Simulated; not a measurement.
# Calculations on Ge

Part 1: Scan

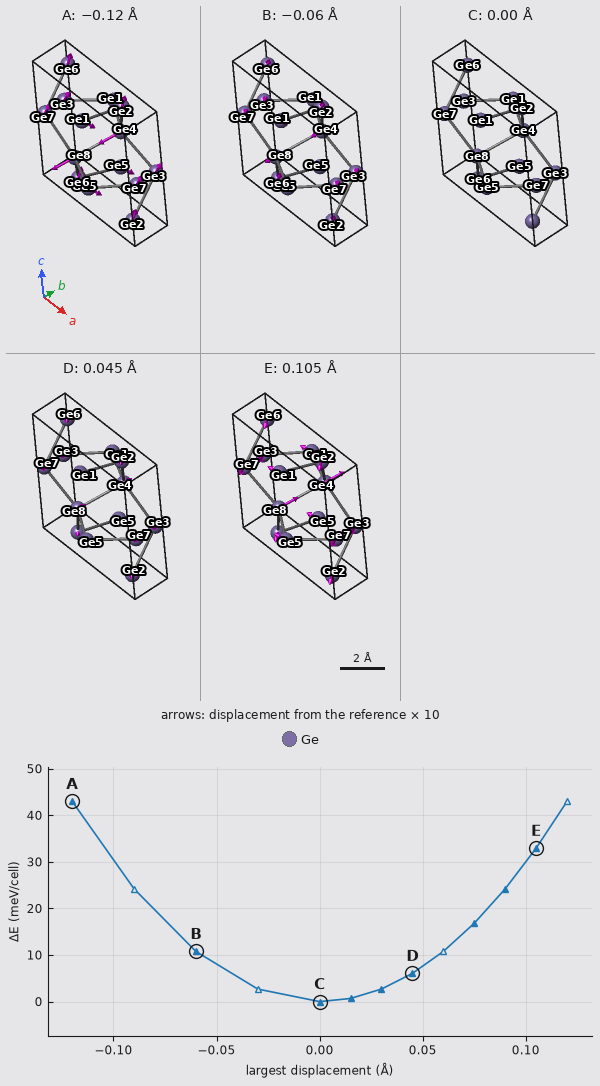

Solid Ge (Ia-3): a normal mode at the zone centre (one arbitrary combination within a set of 3 degenerate modes) is frozen in with the cell fixed, the amplitude being the largest displacement of an atom. The lettered frames are marked on the plot. Hollow markers are points alike by symmetry, not computed again. Style: ball-and-stick. Shown: the cell of the calculation, slightly off an axis. Purple arrows: displacements from the reference.

These are results of an electronic-structure code, DFT PBEsol, scalar-relativistic, plane waves, PAW, not measurements. (plane-wave cutoff 420 eV; k-point mesh 8 × 8 × 8; occupations gaussian; smearing width 0.15 eV; no spin polarisation). Energies (free energies at the smearing named) are counted from the relaxed crystal.

Question: Read off the main features of the energy profile.

Answer: The harmonic wavenumber of the mode is 73 cm⁻¹, a stable vibration. The lowest computed point lies at the amplitude 0.00 Å (0.0 meV/cell). At the ends of the scan the energy is 43.0 meV/cell (−0.12 Å) and 43.0 meV/cell (0.12 Å). The well is symmetric.

Part 2: Scan

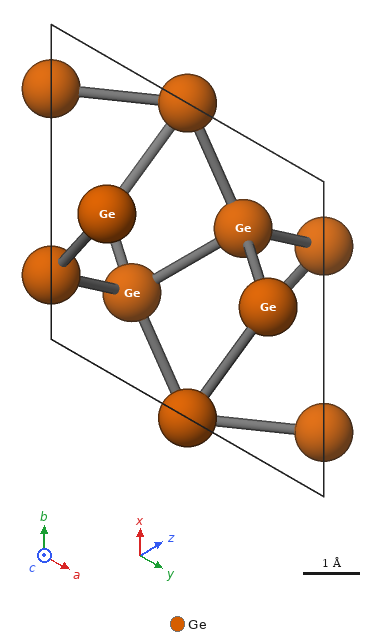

Energy scan for solid Ge (Ia-3), in which the cell is strained equally along x and y and separately along z, with the atoms kept at their fractional coordinates. x, y and z are the Cartesian axes of the input. The picture shows the reference cell. A ball-and-stick model of the cell of the calculation, seen along the c axis.

These are results of an electronic-structure code, DFT PBEsol, scalar-relativistic, plane waves, PAW, not measurements. (plane-wave cutoff 420 eV; k-point mesh 8 × 8 × 8; occupations gaussian; smearing width 0.15 eV; no spin polarisation). Energies (free energies at the smearing named) are counted from the relaxed crystal.

```
CELL_PARAMETERS angstrom
-3.46966 3.46966 3.46966
3.46966 -3.46966 3.46966
3.46966 3.46966 -3.46966
ATOMIC_POSITIONS crystal
Ge 0.50000 0.00000 0.79584
Ge 0.79584 0.50000 0.00000
Ge 0.00000 0.79584 0.50000
Ge 0.70416 0.70416 0.70416
Ge 0.50000 0.00000 0.20416
Ge 0.20416 0.50000 0.00000
Ge 0.00000 0.20416 0.50000
Ge 0.29584 0.29584 0.29584
```

**Give the energy at each point on a grid with rows −0.030, −0.015, 0.000, 0.015, 0.030 and columns −0.030, −0.015, 0.000, 0.015, 0.030 (strain along x and y; strain along z).**

Rows: strain along x and y; columns: strain along z; values in meV/atom.

|  | −0.030 | −0.015 | 0.000 | 0.015 | 0.030 |
| --- | --- | --- | --- | --- | --- |
| −0.030 | 41.6 | 29.6 | 22.8 | 20.6 | 22.6 |
| −0.015 | 19.0 | 9.7 | 5.4 | 5.4 | 9.5 |
| 0.000 | 8.9 | 2.1 | 0.0 | 2.1 | 8.0 |
| 0.015 | 9.5 | 5.1 | 5.1 | 9.0 | 16.5 |
| 0.030 | 19.4 | 17.2 | 19.1 | 24.7 | 33.7 |

In pairs of (strain along x and y; strain along z): the lowest computed point lies at (0.000, 0.000) (0.0 meV/atom), the highest at (−0.030, −0.030) (41.6 meV/atom). The valley is tilted: raising the in-plane strain is made harder by raising the strain along z. Over the ranges scanned the energy rises more along the first axis, the in-plane strain. The pressure runs from −5.1 GPa at (0.030, 0.030) to 8.0 GPa at (−0.030, −0.030).

As a map, interpolated between the computed points (dots):

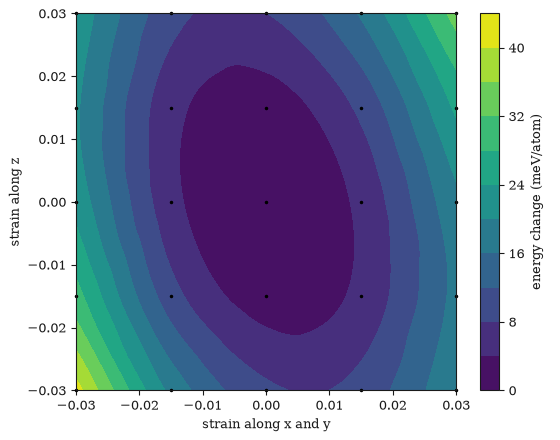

Part 3: One mode

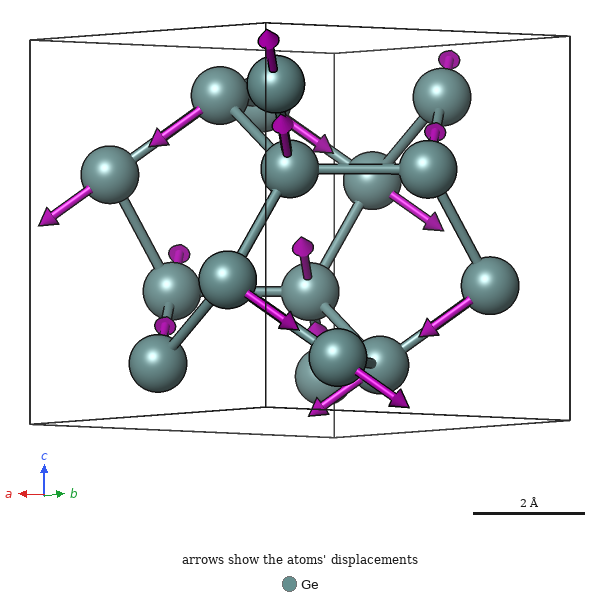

One vibrational mode of solid Ge at the zone centre. The purple arrows give the relative displacements of the atoms. Style: ball-and-stick. Shown: the conventional cell (2 times the calculation's cell), from a free direction. Lengths and directions refer to the drawn axes.

Theory: DFT PBEsol, scalar-relativistic, plane waves, PAW. Set-up: plane-wave cutoff 420 eV; k-point mesh 8 × 8 × 8; occupations gaussian; smearing width 0.15 eV; no spin polarisation.

> Give the symmetry, activity and frequency of this mode.

This is the A_u mode at 85 cm⁻¹, optical level 3 of 9, counted from below, silent by symmetry (neither infrared- nor Raman-active). Atoms of one kind move against one another, with no net shift of their sublattice.

Wall-clock times, where recorded: PBEsol single point (32 runs, 8 atoms), 3 to 17 s each; PBEsol phonon run, 69 s. They ran on 2 threads of AMD EPYC 9R45 (Zen 5) or Arm Neoverse V2. Launch command: `dft run input.yaml --threads 2 --pin off --max-ram 5120MiB --backend cpu --events-out ev --progress --plain --runs-dir out`. The times give a sense of scale, and aren't a controlled comparison. The hosts were shared, so the times are rough. The program was a development build.
